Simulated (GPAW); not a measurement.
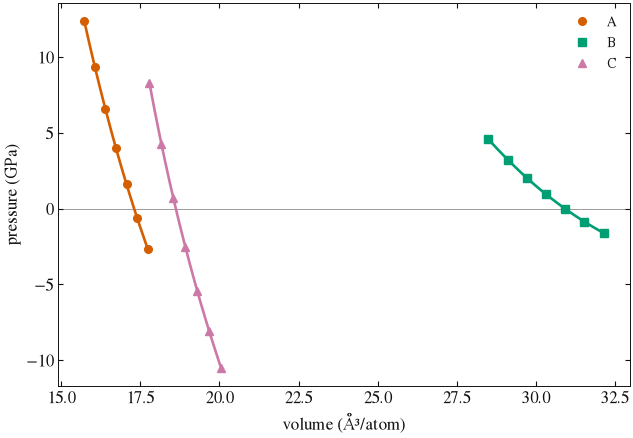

The figure shows the pressure against volume, with one curve for each element, for Nb, Pb and Ti (all in space group Fm-3m (No. 225)). The labels are replaced by letters.

Computed with GPAW 26.7.0: PAW DFT in plane waves, on a grid or in atomic orbitals, no spin polarisation; energies at scaled volumes of the given cell, shape and fractions fixed, counted from the fit's minimum, third-order Birch-Murnaghan fit. Level: r2SCAN.

```
       setting                                 value
   occupations                           Fermi–Dirac
smearing width                               0.05 eV
    potentials  GPAW PAW data sets (gpaw data 1.2.1)
   wave cutoff                                600 eV
```

**Which letter stands for which compound?**

A: Ti; B: Pb; C: Nb.

Keep in mind: the fit and the printed pressures may not fully agree, or the minimum may lie near the end of the range; spin-orbit coupling left out, heavy elements (Pb).

Run times: 3 timed runs behind this (r2SCAN equation of state) took 2.4 to 4 min of wall time each, on one thread of various Arm Neoverse and Intel Xeon processors. The hosts were shared with other jobs.
